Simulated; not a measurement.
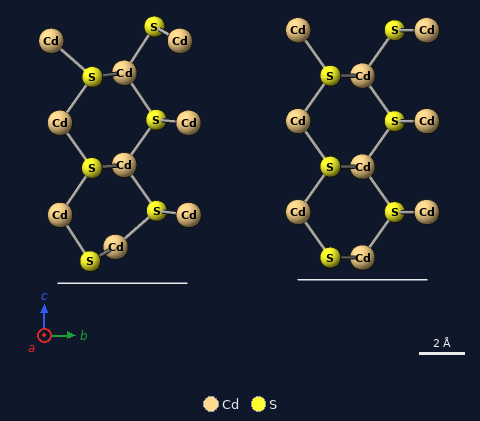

Two geometries of a slab of composition CdS (cut from the F-43m phase), drawn at one scale. One is the start of a relaxation, the other its converged end. A ball-and-stick model of the 2 × 1 repeat of the cell, outlined in the plane, without the vacuum, seen along the a axis.

All numbers below come from an electronic-structure code, DFT PBEsol, scalar-relativistic, plane waves, PAW. Set-up: plane-wave cutoff 420 eV; k-point mesh 7 × 5 × 1; occupations gaussian; smearing width 0.05 eV; no spin polarisation; dipole correction; atoms relaxed in a fixed cell; force threshold 0.02 eV/Å; at most 60 steps.

Q: Which one is relaxed?

A: The left one is the relaxed one. Case: (1 1 0) slab, atoms relaxed. The slab is the (1 1 0) face of CdS. Over 5 geometry steps the energy falls by 0.819 eV per cell of the calculation. Largest force component: 0.97 eV/Å at the start, 0.016 eV/Å at the end. The largest moves relative to the structure's centre, 0.58 Å, are those of Cd atoms. Largest moves by element: Cd 0.58 Å, S 0.17 Å. The lattice vectors keep their values. Some distances before and after: Cd–S 2.522 → 2.447 Å, Cd–S 2.522 → 2.474 Å, Cd–S 2.522 → 2.569 Å, Cd–S 2.522 → 2.546 Å. Bond angles that change, for instance: Cd–S–Cd 109.5° → 91.9°, Cd–S–Cd 109.5° → 96.1°, S–Cd–S 109.5° → 121.9°. The run took about 8 core-minutes on a shared host.
